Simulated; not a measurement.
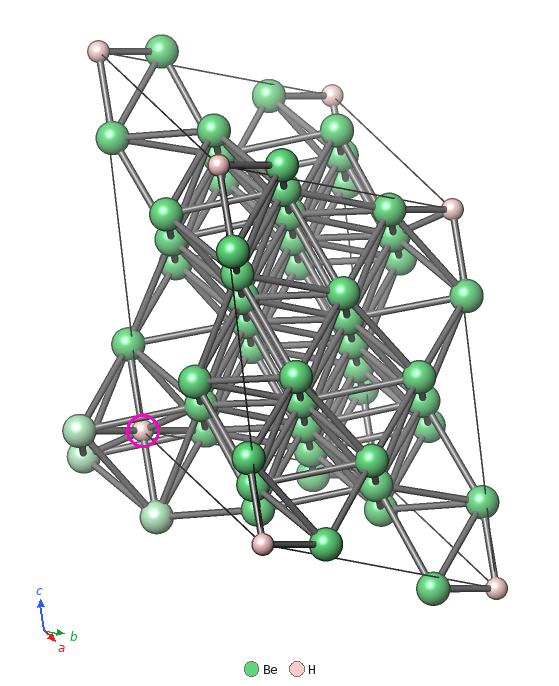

Shown here is a ball-and-stick view of the crystal, taken slightly off an axis. The lines enclose the simulation cell; boundary atoms appear with their images. The neighbours of the ringed atom that lie outside the box are added in fainter colours.

Bonding distances used: Be–Be up to 2.52 Å, Be–H up to 1.75 Å (cut-off distances).

The composition is Be₃₂H.

What kind of network do the bonds form?

Answer. The bonds build a three-dimensional framework.

Identify the circled atom and its coordination.

Answer. It is the only hydrogen atom in the cell, bonded to six Be in an octahedral arrangement.

The structure was taken from a structure listed in the Materials Project, repeated into a supercell with a point defect put in. Later steps of the study changed the cell or its atoms. A calculation with the program used it as input.

Time and hardware: the PBE path search behind this (33 atoms in its input) took 6 min (wall time) on 4 threads of Arm Neoverse V2, with a peak memory of 2.6 GiB. The host was shared with other jobs. The program was a development build.
